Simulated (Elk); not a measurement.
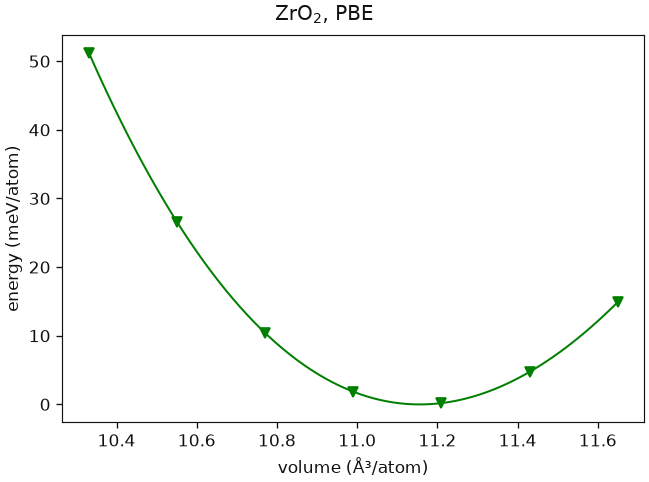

The plot gives the computed energy against volume for ZrO₂, space group Fm-3m (No. 225).

Cell as given: a = 3.599 Å, b = 3.599 Å, c = 3.599 Å, α = 60.00°, β = 60.00°, γ = 60.00°; 3 atoms.

Computed with Elk 11.2.3 (patched build): all-electron LAPW DFT, no spin polarisation; energies at scaled volumes of the given cell, shape and fractions fixed, counted from the fit's minimum, third-order Birch-Murnaghan fit. Level: PBE.

- k mesh: 9×9×9
- occupations: Fermi–Dirac
- smearing width: 0.05 eV
- potentials: APW+lo converged
- program settings: rgkmax 10

The numbers behind the figure:

| volume (Å³/atom) | energy (meV/atom) |
| --- | --- |
| 10.33 | 51.21 |
| 10.55 | 26.57 |
| 10.77 | 10.39 |
| 10.99 | 1.84 |
| 11.21 | 0.20 |
| 11.43 | 4.76 |
| 11.65 | 14.94 |

Timing: the PBE equation of state behind this (3 atoms in its input) took 4.4 min on 4 threads of Intel Xeon 6975P-C (Granite Rapids). Launch command: `OMP_NUM_THREADS=4 elk`. The host was shared with other jobs, which can slow a run.
